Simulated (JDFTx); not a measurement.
# Energy of InAs along an even scaling of the cell

System: InAs (Fm-3m, 2 atoms in the cell).
Method: Kohn-Sham DFT of a periodic cell, PBEsol, PseudoDojo-SR-PBEsol-0.4.1-standard, no spin polarisation (JDFTx 1.7.0 (patched build)).

The 7 runs differ only in the geometry, by an even scaling of the cell at fixed fractional positions. The structure derives from a Materials Project entry.

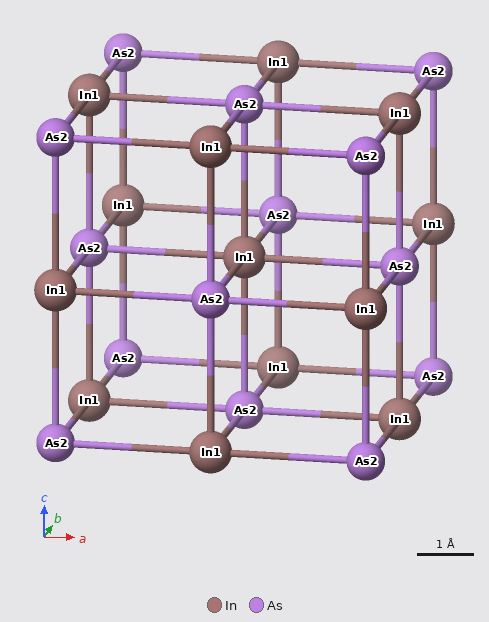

Figure 1. The structure of run 4 (ball-and-stick view of the cell 4 times as large as that of the calculation, set on its symmetry axes, seen slightly off an axis; atoms are numbered from 1 in the order of the input). An atom can appear more than once, as a periodic image.

### Input of run 4
```
lattice \
    0.0000000000     5.4373165373     5.4373165373 \
    5.4373165373     0.0000000000     5.4373165373 \
    5.4373165373     5.4373165373     0.0000000000
coords-type Lattice
ion In     0.5000000000     0.5000000000     0.5000000000 1
ion As     0.0000000000     0.0000000000     0.0000000000 1

ion-species pseudo/In.upf
ion-species pseudo/As.upf
elec-cutoff 42 336
elec-ex-corr gga-PBEsol
kpoint-folding 8 8 8
elec-smearing Fermi 0.0018374661
elec-n-bands 21
electronic-SCF nIterations 100 energyDiffThreshold 1e-09
electronic-minimize nIterations 30 energyDiffThreshold 1e-7
forces-output-coords Cartesian

dump-name run.$VAR
dump End Ecomponents EigStats BandEigs Kpoints Forces Stress
```

Command:
```bash
jdftx -c 1 -i InAs.in -o InAs.out
```

Run 3 differs from it as follows:
```diff
-    0.0000000000     5.4373165373     5.4373165373 \
-    5.4373165373     0.0000000000     5.4373165373 \
-    5.4373165373     5.4373165373     0.0000000000
+    0.0000000000     5.4008233804     5.4008233804 \
+    5.4008233804     0.0000000000     5.4008233804 \
+    5.4008233804     5.4008233804     0.0000000000
```

### Results, with one run withheld

```tsv
run	volume per atom (Å³)	free energy per atom, from the lowest run given (meV)	pressure (GPa)
1	22.392	0.13	0.81
2	22.868	0.00	−0.70
3	23.344	?	?
4	23.821	11.89	−3.21
5	24.297	22.99	−4.25
6	24.774	37.00	−5.17
7	25.250	53.56	−5.97
```

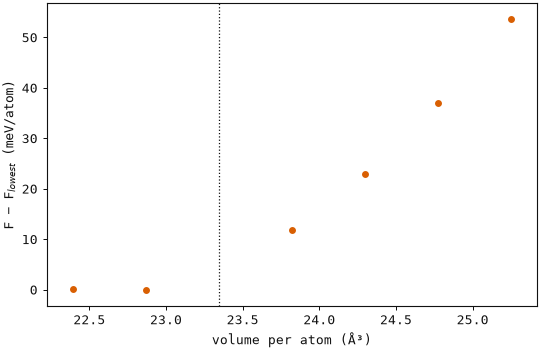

Figure 2. Free energy per atom of the runs given; the dotted line marks run 3.

What should run 3 give?

A cubic polynomial in V^(−2/3) (the Birch–Murnaghan form), fitted to the 6 runs given, misses them by at most 0.01 meV per atom. With x = V^(−2/3) − 0.12064 Å⁻², it reads F = 12.789 − 6119.6 x + 6.9354e+05 x² + 2.585e+06 x³ (meV per atom). At run 3 it gives 4.08 meV per atom, and the run itself gives 4.09. The slope of the fit gives a pressure −dF/dV of −2.02 GPa there, and the run prints −2.03 GPa. The fit has its minimum at 22.642 Å³ per atom, where V d²F/dV² gives 71.4 GPa: the bulk modulus at this level, since symmetry fixes the shape and the positions.

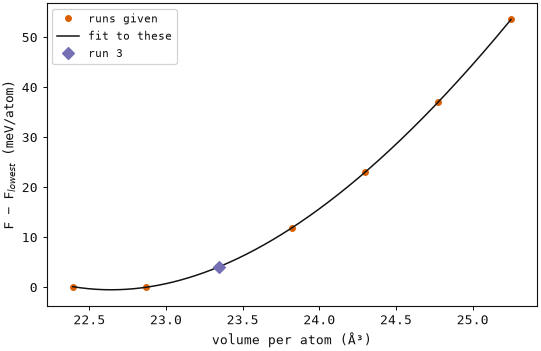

Figure 3. The fit and the withheld run.

### Some lines of the output (run 3)
```
[...]
unit cell volume = 315.072
     Etot =     -152.6321295681576942
        F =     -152.6325237437439171
	HOMO-LUMO gap: +0.004373
	Optical gap  : +0.046140 at state 11 ( [ +0.000000 +0.125000 -0.125000 ] spin 0 )
```

Run times: 7 timed runs behind this (PBEsol equation of state; inputs of 2 atoms) took 69 to 78 s of wall time each (median 72 s), on one thread of Intel Xeon 6975P-C (Granite Rapids). The hosts were shared with other jobs, which can slow a run.
